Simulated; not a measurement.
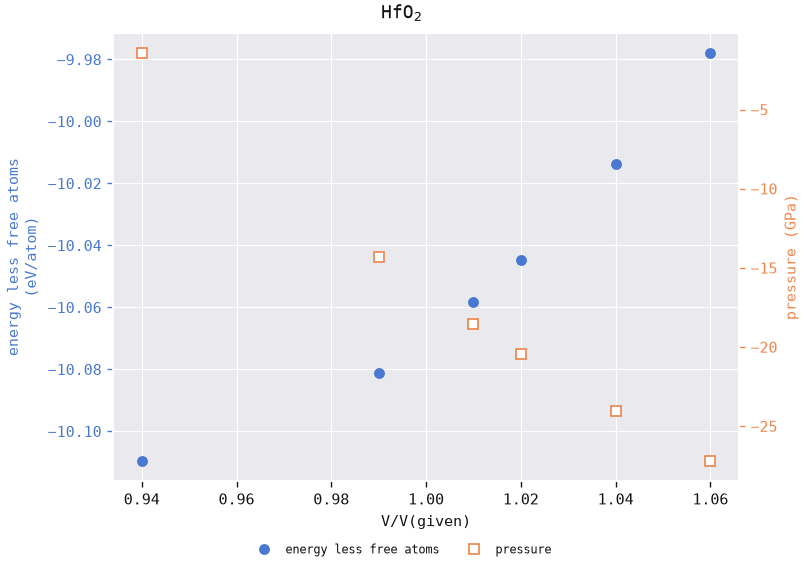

The figure shows the energy less free atoms and pressure against V/V(given) for HfO₂, space group Fm-3m (No. 225).

The given structure:
```cif
data_structure
_symmetry_space_group_name_H-M 'P 1'
_symmetry_Int_Tables_number 1
_cell_length_a 3.6169
_cell_length_b 3.6169
_cell_length_c 3.6169
_cell_angle_alpha 60.000
_cell_angle_beta 60.000
_cell_angle_gamma 60.000
_cell_volume 33.46
loop_
_atom_site_label
_atom_site_type_symbol
_atom_site_fract_x
_atom_site_fract_y
_atom_site_fract_z
_atom_site_occupancy
Hf1 Hf 0.00000 0.00000 0.00000 1
O1 O 0.25000 0.25000 0.25000 1
O2 O 0.75000 0.75000 0.75000 1
```

Calculation: periodic Kohn-Sham DFT of a crystal at fixed atoms, scaled to the stated factor times the given cell; pressure positive in compression, energy less spherical unpolarised free atoms. Level: LDA.

- method: all-electron LAPW
- relativity: scalar
- k mesh: 9×9×9
- occupations: Fermi–Dirac
- smearing width: 0.01 eV
- basis error target: 1 (meV/atom)
- nucleus: Gaussian

V(given) is 11.15 Å³/atom.

The points at V/V(given) 0.96, 0.98 and 1.00 are left out of the plot. What values does the calculation give there?

| V/V(given) | energy less free atoms (eV/atom) | pressure (GPa) |
| --- | --- | --- |
| 0.96 | −10.1037 | −7.0 |
| 0.98 | −10.0904 | −12.0 |
| 1.00 | −10.0705 | −16.5 |

Caveats: no spin-orbit coupling on heavy atoms; the volumes run don't bracket the minimum of the energy, so any equilibrium value is extrapolated.

Timing: 9 timed runs behind this (inputs of 3 atoms) needed 22 to 33 s of wall time each (median 24 s), on one thread of Arm Neoverse V1. Launch command: `dft run input.yaml --threads 1 --pin off --max-ram 6144MiB --backend cpu --events-out ev --progress --plain --runs-dir out`. The hosts were shared, so the times are rough. The program was a development build.
